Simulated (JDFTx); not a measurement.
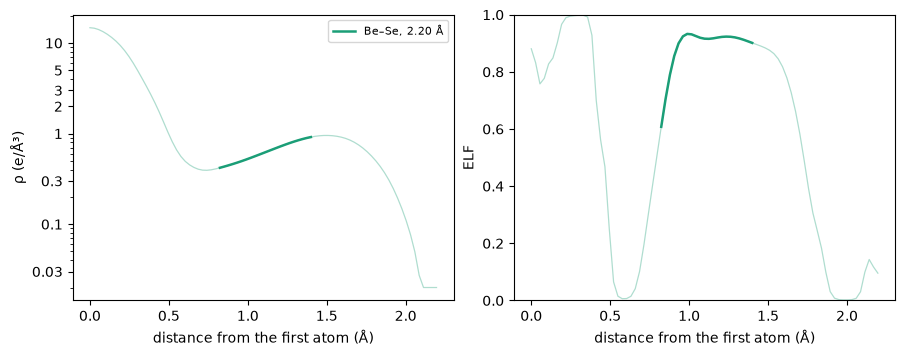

Figure 1: BeSe. Valence pseudo-density and ELF along straight lines between neighbouring atoms. Thin, pale parts lie inside the atomic spheres.

Space group F-43m; computed pressure about 3 GPa in this cell.

All numbers below come from Kohn-Sham DFT of a periodic cell, PBEsol, SG15-PBE-1.2 in JDFTx.

The density is the valence pseudo-density of a pseudopotential calculation; it isn't the true density close to the nuclei.

Q: What kind of bonding do the profiles show?

A: Be–Se (2.20 Å): ρ is about 0.61 e/Å³ halfway; the ELF peaks at about 0.95 between the atoms; a polar covalent bond.

Cost: the PBEsol single point behind this (2 atoms in its input) took 24 s of wall time on one thread of Intel Xeon 6975P-C (Granite Rapids). The host was shared with other jobs, which can slow a run.
